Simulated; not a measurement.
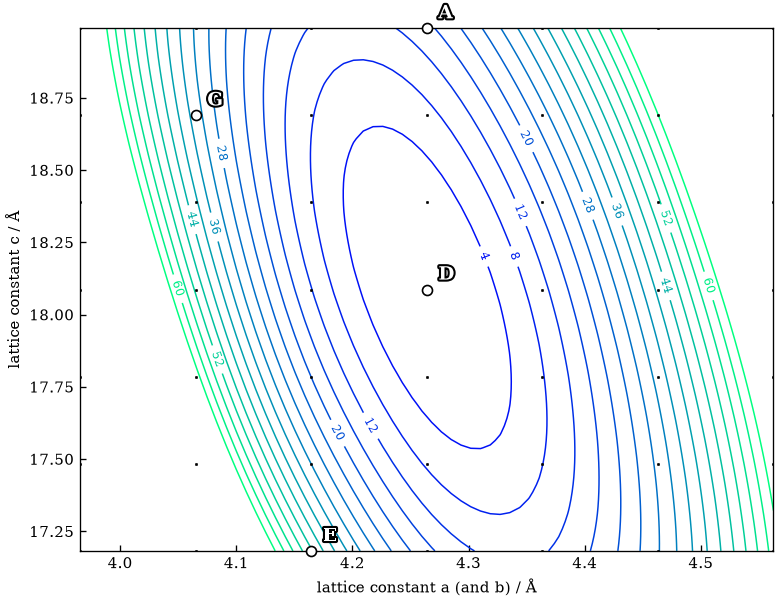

Ge₂Sb₂Te₅ (P-3m1, No. 164; 9 atoms in the cell). The energy is mapped over the lattice constants a and c of the conventional cell. First axis: lattice constant a (and b). Second axis: lattice constant c. Nothing is relaxed (fractional coordinates fixed). Grid: 7 × 7 points. Points are written as (first, second). Energies are in meV/atom, from the lowest grid point. The band gap closes in part of the range. These are results of an electronic-structure code, DFT PBE, scalar-relativistic, plane waves, PAW, not measurements. Settings: cutoff 420 eV, k-mesh 9×9×2 in the order of the run's cell vectors, gaussian smearing 0.03 eV, no spin polarisation.

The picture shows contour lines labelled in meV/atom (none above 64), dots at the grid points, lettered points. Between grid points the surface is interpolated.

**Is D the lowest point of the computed grid?**

Yes. D, at (4.264 Å, 18.087 Å), has the lowest energy of the grid.

**Rank the lettered points by energy, lowest first.**

D (0 meV/atom), A (15 meV/atom), G (34 meV/atom), E (48 meV/atom).

**What kind of point is each of D, G: minimum, saddle, maximum or slope?**

D: minimum; G: on a slope. (In these two coordinates alone; a stationary point may lie a little off the grid point.)

PAW datasets: the set soft_1.

The run behind this (9 atoms in its input) took 25 min of wall time on 2 threads of Arm Neoverse N1. The command was `dft run input.yaml --threads 2 --pin off --max-ram 4096MiB --backend cpu --events-out ev --progress --plain --runs-dir out`. The host was shared, and the program was a development build.
